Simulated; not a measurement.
Run report: Ti$_{3}$Al, geometry relaxation

Ti$_{3}$Al (8 atoms in the cell), computed with DFT PBE, scalar-relativistic, plane waves, PAW, no spin polarisation.

The structure derives from an entry of the Crystallography Open Database. It belongs to a series of runs on one base structure; here: structure reported for this formula (P6_3/mmc, No. 194). Figures and captions count atoms from 1; the log counts them from 0 in places.

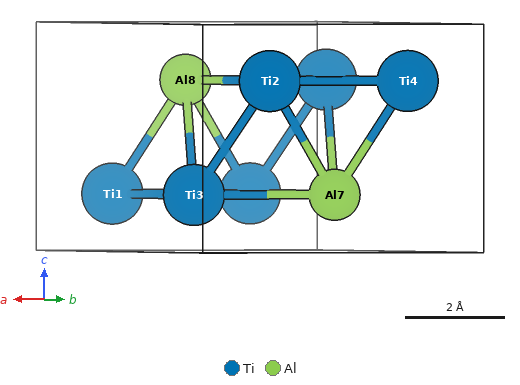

Figure 1. The starting structure (ball-and-stick view of the cell of the calculation, seen at an oblique angle; atoms are numbered from 1 in the order of the input). Near neighbours in the crystal (not all of them lie inside the picture): Ti has 4 Al at 2.84 to 2.88 Å and 8 Ti at 2.82 to 2.93 Å; Al has 12 Ti at 2.84 to 2.88 Å.

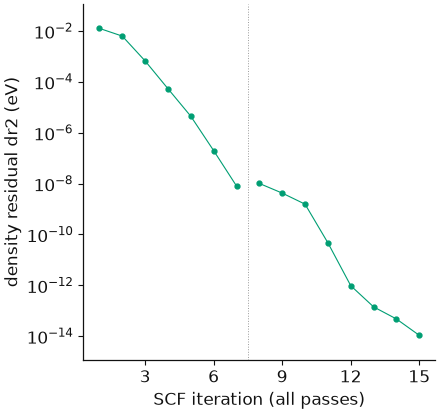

Figure 2. Convergence of the self-consistent field: density residual dr2 against the SCF iteration. The dotted lines part the SCF passes of the relaxation: geometry steps, rejected trials and re-solves on a re-selected basis. The passes take 7 and 8 iterations.

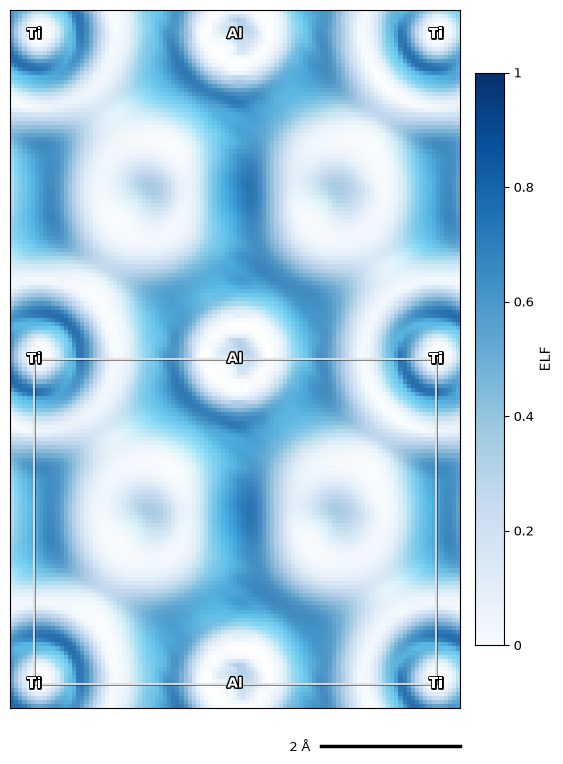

Figure 3. Electron localisation function on the (100) plane of the conventional cell. Atoms in the plane: Ti and Al. The strong features right at Ti lie inside the PAW spheres (semicore, d or f shells) and say nothing about bonding. The fields are those of the smooth PAW valence density.

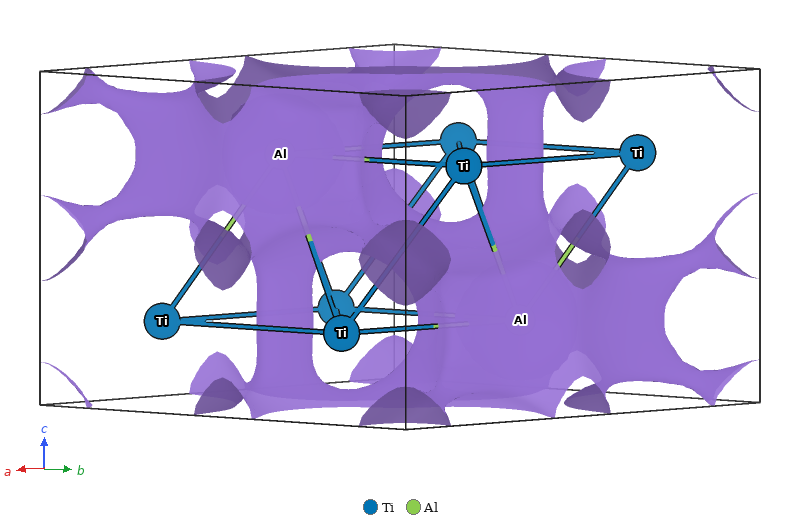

Figure 4. Isosurface of the ELF at 0.5 (purple), seen at an oblique angle. Core shells and regions of very low density are left out. Sticks mark near contacts. The outline is the cell set on symmetry axes. Values along some short contacts: Ti–Ti (2.82 Å): the ELF is about 0.25 at the midpoint; no shared electron pair. Ti–Al (2.84 Å): the ELF is about 0.35 at the midpoint (metallic bonding.

The input that produced these results follows, with the program's output.

## Input
```yaml
crystal:
  lattice:
    - [5.7553384516, 0.0, 0.0]
    - [-2.8776692258, 4.9842693065, 0.0]
    - [0.0, 0.0, 4.6541380666]
  atoms:
    - { symbol: Ti, position: [0.8302113722, 0.1697886278, 0.25] }
    - { symbol: Ti, position: [0.6604227443, 0.8302113722, 0.75] }
    - { symbol: Ti, position: [0.8302113722, 0.6604227443, 0.25] }
    - { symbol: Ti, position: [0.1697886278, 0.8302113722, 0.75] }
    - { symbol: Ti, position: [0.3395772557, 0.1697886278, 0.25] }
    - { symbol: Ti, position: [0.1697886278, 0.3395772557, 0.75] }
    - { symbol: Al, position: [0.3333333333, 0.6666666667, 0.25] }
    - { symbol: Al, position: [0.6666666667, 0.3333333333, 0.75] }
basis:
  ecutwfc: 420
kpoints:
  mp_grid: { grid: [12, 12, 8] }
hamiltonian:
  xc: pbe
scf:
  occupations: { method: gaussian, width: 0.1 }
output:
  forces: true
  stress: true
  eigenvalues: true
  write_density: true
  write_potential: true
  elf: true
  volumetric_format: npy
relax:
  adjacent_minimum: "off"
  f_tol: 0.01
  max_steps: 80
  cell: { stress_tol: 0.05 }
```

Run as:
```bash
dft run input.yaml --threads 1 --pin off --max-ram 2560MiB --backend cpu --events-out ev --progress --plain --runs-dir out
```

## Log
```
Engine: dft, aarch64-unknown-linux-gnu
Pseudopotentials: kind: paw
Pseudopotential: Ti, paw, valence charge 12, recommended cutoff 420 eV (normal), Ti.paw
Pseudopotential: Al, paw, valence charge 3, recommended cutoff 420 eV (normal), Al.paw
Functional definition: PBE
  parameter kappa = 0.804
  parameter beta = 0.06672455060314922
  exchange = pbe_x(kappa = kappa, mu = beta*pi^2/3)
  correlation = pbe_c(beta = beta)
Crystal: 8 atoms, lattice volume = 133.509 Å³
Basis set: ecut = 420 eV, 2667 PW (Γ), exchange–correlation on 80×80×64 points (8 copies of the dense FFT grid, shifted against one another)
Bands: 47, of which v1, the nominal top of the filled ones, is band 39 counted from 1 (38 counted from 0)
Symmetry: 24 space group operations
Space group: P63/mmc (ITA 194), of the structure as read, at distance tolerance 5.1e-5 Å
k-points: 95 of 1152
Non-local potential: Ti, projectors of the file, l = 0: 3, l = 1: 2, l = 2: 3, l = 3: 1
Non-local potential: Al, projectors of the file, l = 0: 2, l = 1: 2, l = 2: 1
PAW form: soft (Blöchl's): semilocal exchange-correlation on the pseudo side does not see the compensation charge
PAW one-centre angular grid: Ti, 590 points (default); XC on 64 Gauss nodes
PAW one-centre angular grid: Al, 110 points (default); XC on 64 Gauss nodes
Initial density: superposition of atomic densities (neutral atoms: chi_scale 0, normalization atom), corrected by the library's trained network
Initial wavefunctions: pseudopotential atomic-orbital guess
Functional: x = pbe(κ = 0.804, μ = 0.2195149727645171), c = pbe(β = 0.06672455060314922)
SCF iter   1: F=—  HF=-16075.261296 eV  |F-HF|=—  |Δ(HF+E_count)|=         —  Δρ=4.33e-3  dr2=1.26e-2  ethr=1.77e-3  ⟨swp⟩=6.7  Hψ=18212  notcnv=0
preconditioner: auto → Kerker (q_TF=auto, 2.495 Å⁻¹)  [metal: Δε(μ)=0.007 eV  Ē_g=2.960 eV  σ=0.100 eV  W_gap=0.04  n_scr=26 (ndim 8)  ℏωp=17.6 eV  f_vac=0.000  D(μ)=5.01/eV (n_scr^D=44)]
SCF iter   2: F=—  HF=-16075.261178 eV  |F-HF|=—  |Δ(HF+E_count)|=   1.17e-4  Δρ=2.71e-3  dr2=6.27e-3  ethr=1.62e-5  ⟨swp⟩=1.9  Hψ=5757  notcnv=0
SCF iter   3: F=—  HF=-16075.261200 eV  |F-HF|=—  |Δ(HF+E_count)|=   2.12e-5  Δρ=6.88e-4  dr2=6.62e-4  ethr=8.04e-6  ⟨swp⟩=2.4  Hψ=6648  notcnv=0
SCF iter   4: F=—  HF=-16075.261055 eV  |F-HF|=—  |Δ(HF+E_count)|=   1.45e-4  Δρ=1.83e-4  dr2=5.35e-5  ethr=8.48e-7  ⟨swp⟩=3.0  Hψ=7855  notcnv=0
SCF iter   5: F=—  HF=-16075.261119 eV  |F-HF|=—  |Δ(HF+E_count)|=   6.35e-5  Δρ=5.06e-5  dr2=4.42e-6  ethr=6.86e-8  ⟨swp⟩=2.0  Hψ=5517  notcnv=0
SCF iter   6: F=—  HF=-16075.261118 eV  |F-HF|=—  |Δ(HF+E_count)|=   9.86e-7  Δρ=1.20e-5  dr2=1.97e-7  ethr=5.67e-9  ⟨swp⟩=2.0  Hψ=5733  notcnv=0
SCF iter   7: F=-16075.261118 eV  HF=-16075.261118 eV  |F-HF|=4.30e-9  |Δ(HF+E_count)|=   5.88e-8  Δρ=2.59e-6  dr2=8.02e-9  ethr=1.28e-10  ⟨swp⟩=13.7  Hψ=25253  notcnv=0
SCF 1 converged in 7 iterations: F = -16075.261118 eV  dr2 = 8.02e-9
  greatest PAW one-centre occupation: 0.999 electrons in one spin orbital (limit 2), on the Ti atom at site 5 (counted from 0), in its partial waves of l = 0
relax step   1: F+E_penalty+E_count = -16075.26111759 eV  Δ(F+E_penalty+E_count) = +0.000e0 eV  max|allowed force component| = 3.952e-3 eV/Å  Δτ_max = 0.0000 Å  P = +0.030 GPa  Ω = 133.509 Å³  (7 SCF iters, dr2 threshold 1.00e-7 eV, accepted)
Initial density: handed on by an earlier stage of this run
Initial wavefunctions: pseudopotential atomic-orbital guess (no wavefunctions were taken with the density)
iter 1 solved again at ethr=1.00e-6 eV; its pass at ethr=3.10e-3 eV (dr2=7.84e-4 eV) is discarded
SCF iter   1: F=—  HF=-16075.261042 eV  |F-HF|=—  |Δ(HF+E_count)|=         —  Δρ=3.06e-6  dr2=1.01e-8  ethr=1.00e-6  ⟨swp⟩=3.1  Hψ=28164  notcnv=0
eigensolver tolerance schedule: the retry pair's looser diagonalisation over-reported the residual by 77301.27 of it (diagonalisation noise at an unbounded share of the residual, at the tolerance the schedule requests for it); recorded, not acted on — ethr = c·dr2/N_el stays at c = 1.0e-1
preconditioner: auto → Kerker (q_TF=auto, 2.495 Å⁻¹)  [metal: Δε(μ)=0.010 eV  Ē_g=2.958 eV  σ=0.100 eV  W_gap=0.06  n_scr=26 (ndim 8)  ℏωp=17.6 eV  f_vac=0.000  D(μ)=5.09/eV (n_scr^D=44)]
SCF iter   2: F=—  HF=-16075.261118 eV  |F-HF|=—  |Δ(HF+E_count)|=   7.59e-5  Δρ=1.76e-6  dr2=4.22e-9  ethr=1.30e-11  ⟨swp⟩=3.3  Hψ=9798  notcnv=0
SCF iter   3: F=—  HF=-16075.261118 eV  |F-HF|=—  |Δ(HF+E_count)|=  7.86e-10  Δρ=9.51e-7  dr2=1.55e-9  ethr=5.41e-12  ⟨swp⟩=1.0  Hψ=4465  notcnv=0
iter 4 did not close the SCF: its close was put off for the readings that it lacked (scf_convergence_deferred on its scf_iter line)
SCF iter   4: F=-16075.261118 eV  HF=-16075.261118 eV  |F-HF|=3.27e-11  |Δ(HF+E_count)|=  5.09e-10  Δρ=1.49e-7  dr2=4.68e-11  ethr=1.98e-12  ⟨swp⟩=2.0  Hψ=5603  notcnv=0
iter 5 did not close the SCF: its close was put off for the readings that it lacked (scf_convergence_deferred on its scf_iter line)
SCF iter   5: F=-16075.261118 eV  HF=-16075.261118 eV  |F-HF|=1.82e-12  |Δ(HF+E_count)|=  1.82e-11  Δρ=3.57e-8  dr2=9.67e-13  ethr=1.00e-12  ⟨swp⟩=1.0  Hψ=4465  notcnv=0
iter 6 did not close the SCF: its close was put off for the readings that it lacked (scf_convergence_deferred on its scf_iter line)
SCF iter   6: F=-16075.261118 eV  HF=-16075.261118 eV  |F-HF|=1.82e-12  |Δ(HF+E_count)|=  1.82e-12  Δρ=1.14e-8  dr2=1.42e-13  ethr=1.00e-12  ⟨swp⟩=1.0  Hψ=4465  notcnv=0
iter 7 did not close the SCF: its close was put off for the readings that it lacked (scf_convergence_deferred on its scf_iter line)
SCF iter   7: F=-16075.261118 eV  HF=-16075.261118 eV  |F-HF|=1.82e-12  |Δ(HF+E_count)|=  5.46e-12  Δρ=6.19e-9  dr2=4.75e-14  ethr=1.00e-12  ⟨swp⟩=1.0  Hψ=4465  notcnv=0
SCF iter   8: F=-16075.261118 eV  HF=-16075.261118 eV  |F-HF|=3.64e-12  |Δ(HF+E_count)|=  5.46e-12  Δρ=3.18e-9  dr2=1.08e-14  ethr=1.00e-12  ⟨swp⟩=2.8  Hψ=12655  notcnv=0
SCF 2 converged in 8 iterations: F = -16075.261118 eV  dr2 = 1.08e-14
  greatest PAW one-centre occupation: 0.999 electrons in one spin orbital (limit 2), on the Ti atom at site 3 (counted from 0), in its partial waves of l = 0
relax step   2: F+E_penalty+E_count = -16075.26111759 eV  Δ(F+E_penalty+E_count) = -1.604e-9 eV  max|allowed force component| = 3.970e-3 eV/Å  Δτ_max = 0.0000 Å  P = +0.030 GPa  Ω = 133.509 Å³  stress off target by 3.31e-2 GPa  SCF on the basis re-selected at this cell (its energy is not comparable with the rows above)  (8 SCF iters)
basis re-selected at this cell: Δ(F+E_penalty+E_count) = -1.604e-9 eV, ΔP = -0.000 GPa vs the last step (what re-selecting the basis moved, of the pressure what is left beyond the Pulay correction that the steps carried, after the strain that the cell walked since its last selection, with what the two solves' SCF thresholds leave and, on support functions, any second-order correction that the steps lacked; it is no measure of the basis error at this ecutwfc). This SCF's stress stands 3.31e-2 GPa from its target on what of the cell is left free (relax.cell.stress_tol is 5.00e-2 GPa) and its largest allowed force component is 3.97e-3 eV/Å (relax.f_tol is 1.00e-2 eV/Å): within both
SCF converged after 8 iterations
Free energy (F): -16075.261118 eV
Harris-Foulkes:  -16075.261118 eV  (|F-HF|=3.64e-12)
Internal energy: -16075.235657 eV  (E = F + TS)
E sigma→0 (E₀):  -16075.248387 eV
Entropy (-TS):   -0.025461 eV (-3.183 meV/atom)
Fermi energy:    12.124595 eV
--- Per-component energies (eV) ---
  E_band       = -972.837311
  E_kinetic    = 1683.007083
  E_local      = -5614.423231  (includes V_loc(G=0)·N_el)
  E_nonlocal   = 70.765782
  E_hartree    = 2356.811759
  E_xc         = -665.744733
  E_vxc        = -791.490678  (∫ρ·V_xc dr)
  E_paw        = -7221.616829  (= ΣΔE_a)
  E_vpaw       = -1034.320455  (= ΣTr[D̂ρ^β])
  E_aug_tail   = 0.000673  (compensation charges beyond the density's cutoff)
  E_ewald      = -6684.036159
  E_smearing   = -0.025461  (= −TS)
  E_closure    = 0.000000  (closes the sum)
  Σ components = -16075.261118   (vs F -16075.261118, Δ=0.00e0)
--- Forces (eV/Å), atoms counted from 1 ---
  atom   1  Ti     0.00343838    -0.00198515     0.00000000
  atom   2  Ti     0.00343838     0.00198515     0.00000000
  atom   3  Ti    -0.00000000     0.00397030     0.00000000
  atom   4  Ti    -0.00343838     0.00198515     0.00000000
  atom   5  Ti    -0.00343838    -0.00198515     0.00000000
  atom   6  Ti     0.00000000    -0.00397030     0.00000000
  atom   7  Al    -0.00000000     0.00000000     0.00000000
  atom   8  Al     0.00000000    -0.00000000     0.00000000
  max |Σ_I F_I| component: 7.23e-18 eV/Å
--- Stress (GPa, compression-positive) ---
        0.027698       0.000000       0.000000
        0.000000       0.027698       0.000000
        0.000000       0.000000       0.033114
  P = ⅓ Tr σ = 0.0295 GPa (0.295 kbar)
--- Band table (eV; the first three rows and the last of 95) ---
  k-point 0: bands = ["-44.4459", "-44.3526", "-44.3512", "-44.3512", "-44.3063", "-44.3063", "-20.9533", "-20.9445", "-20.8198", "-20.8050", "-20.8050", "-20.7594", "-20.7594", "-20.7532", "-20.7532", "-20.6115", "-20.5306", "-20.5306", "-20.4693", "-20.4409", "-20.3710", "-20.3710", "-20.3690", "-20.3690", "4.5061", "7.2480", "9.7660", "9.9594", "9.9908", "9.9908", "10.1406", "10.1406", "10.3000", "10.9185", "10.9185", "11.2321", "11.2321", "11.6514", "11.8373", "12.1321", "12.8717", "12.8717", "12.8895", "13.0806", "13.0806", "14.1313", "14.1313"]
  k-point 1: bands = ["-44.4424", "-44.3562", "-44.3495", "-44.3495", "-44.3080", "-44.3080", "-20.9476", "-20.9430", "-20.8434", "-20.8434", "-20.8123", "-20.7710", "-20.7710", "-20.7096", "-20.7096", "-20.6051", "-20.5231", "-20.5231", "-20.4851", "-20.4475", "-20.3711", "-20.3711", "-20.3697", "-20.3697", "4.6211", "7.1835", "9.7835", "9.8463", "10.0644", "10.0644", "10.1336", "10.1433", "10.1433", "10.9813", "10.9813", "11.2078", "11.2078", "11.6451", "11.8595", "12.3543", "12.9377", "12.9377", "12.9737", "13.0060", "13.0060", "14.1225", "14.1332"]
  k-point 2: bands = ["-44.4323", "-44.3663", "-44.3446", "-44.3446", "-44.3129", "-44.3129", "-20.9388", "-20.9364", "-20.8798", "-20.8798", "-20.8115", "-20.8115", "-20.7859", "-20.6409", "-20.6409", "-20.5868", "-20.5296", "-20.5117", "-20.5117", "-20.4662", "-20.3719", "-20.3719", "-20.3714", "-20.3714", "4.9538", "6.9878", "9.4172", "9.4567", "10.1623", "10.1623", "10.2340", "10.2340", "10.4278", "11.1538", "11.1538", "11.1875", "11.1875", "11.6837", "11.9037", "12.7039", "12.8253", "12.8253", "13.0338", "13.0338", "13.2210", "13.8147", "14.0667"]
  k-point 94: bands = ["-44.3718", "-44.3718", "-44.3565", "-44.3565", "-44.3288", "-44.3288", "-20.8689", "-20.8689", "-20.8208", "-20.8208", "-20.7710", "-20.7710", "-20.6575", "-20.6575", "-20.6550", "-20.6550", "-20.5638", "-20.5638", "-20.5039", "-20.5039", "-20.4751", "-20.4751", "-20.4056", "-20.4056", "6.9377", "6.9377", "8.4313", "8.4313", "9.2460", "9.2460", "10.6669", "10.6669", "11.0749", "11.0749", "11.7192", "11.7192", "11.8361", "11.8361", "12.0477", "12.0477", "12.7196", "12.7196", "13.0192", "13.0192", "13.0764", "13.0764", "13.6438"]
--- Relaxed structure (1 steps of the walk, 1 accepted, 1 SCFs on fresh bases) ---
  F+E_penalty+E_count = -16075.26111759 eV   max|allowed force component| = 3.970e-3 eV/Å   (the final SCF, on the basis selected at the relaxed cell)
  cell:  # Å, volume = 133.5093 Å³
    - [5.755338451621364, 0.0, 0.0]
    - [-2.877669225810682, 4.984269306481498, 0.0]
    - [0.0, 0.0, 4.6541380666]
  atoms:
    - { symbol: Ti, position: [0.8302113721666666, 0.16978862783333337, 0.25] }
    - { symbol: Ti, position: [0.6604227443333333, 0.8302113721666666, 0.75] }
    - { symbol: Ti, position: [0.8302113721666666, 0.6604227443333333, 0.25] }
    - { symbol: Ti, position: [0.16978862783333334, 0.8302113721666666, 0.75] }
    - { symbol: Ti, position: [0.3395772556666667, 0.16978862783333337, 0.25] }
    - { symbol: Ti, position: [0.16978862783333337, 0.33957725566666674, 0.75] }
    - { symbol: Al, position: [0.3333333333333333, 0.6666666666666667, 0.25] }
    - { symbol: Al, position: [0.6666666666666667, 0.3333333333333333, 0.75] }
```

## Trajectory as extended XYZ (Å, eV, eV/Å), 2 frames, from step=1 to step=2
```
8
Lattice="5.7553 0.0000 0.0000 -2.8777 4.9843 0.0000 0.0000 0.0000 4.6541" Properties=species:S:1:pos:R:3:forces:R:3 step=1 energy=-16075.26112 pressure_GPa=0.03
Ti    4.2896    0.8463    1.1635    0.0034  -0.0020   0.0000
Ti    1.4119    4.1380    3.4906    0.0034   0.0020   0.0000
Ti    2.8777    3.2917    1.1635    0.0000   0.0040   0.0000
Ti   -1.4119    4.1380    3.4906   -0.0034   0.0020   0.0000
Ti    1.4658    0.8463    1.1635   -0.0034  -0.0020   0.0000
Ti    0.0000    1.6925    3.4906    0.0000  -0.0040   0.0000
Al    0.0000    3.3228    1.1635    0.0000   0.0000   0.0000
Al    2.8777    1.6614    3.4906    0.0000   0.0000   0.0000
8
Lattice="5.7553 0.0000 0.0000 -2.8777 4.9843 0.0000 0.0000 0.0000 4.6541" Properties=species:S:1:pos:R:3:forces:R:3 step=2 energy=-16075.26112 pressure_GPa=0.03
Ti    4.2896    0.8463    1.1635    0.0034  -0.0020   0.0000
Ti    1.4119    4.1380    3.4906    0.0034   0.0020   0.0000
Ti    2.8777    3.2917    1.1635    0.0000   0.0040   0.0000
Ti   -1.4119    4.1380    3.4906   -0.0034   0.0020   0.0000
Ti    1.4658    0.8463    1.1635   -0.0034  -0.0020   0.0000
Ti    0.0000    1.6925    3.4906    0.0000  -0.0040   0.0000
Al    0.0000    3.3228    1.1635    0.0000   0.0000   0.0000
Al    2.8777    1.6614    3.4906    0.0000   0.0000   0.0000
```

## Summary

- outcome: converged
- space group (tolerance 0.01 Å): P6₃/mmc (194)
- electrons treated: 78
- free energy: −16075.2611 eV
- Fermi energy: 12.125 eV
- gap on the k-point mesh: none (metallic)
- pressure: 0.03 GPa
- final volume: 133.51 Å³
- largest force (length of the vector) at the end: 0.004 eV/Å
- final cell: a = 5.755 Å, b = 5.755 Å, c = 4.654 Å, α = 90.00°, β = 90.00°, γ = 120.00°
- hardware: 1 thread of Arm Neoverse V2, 128 GiB of memory available, shared host
- wall time: 93 s
- peak memory: 0.68 GiB
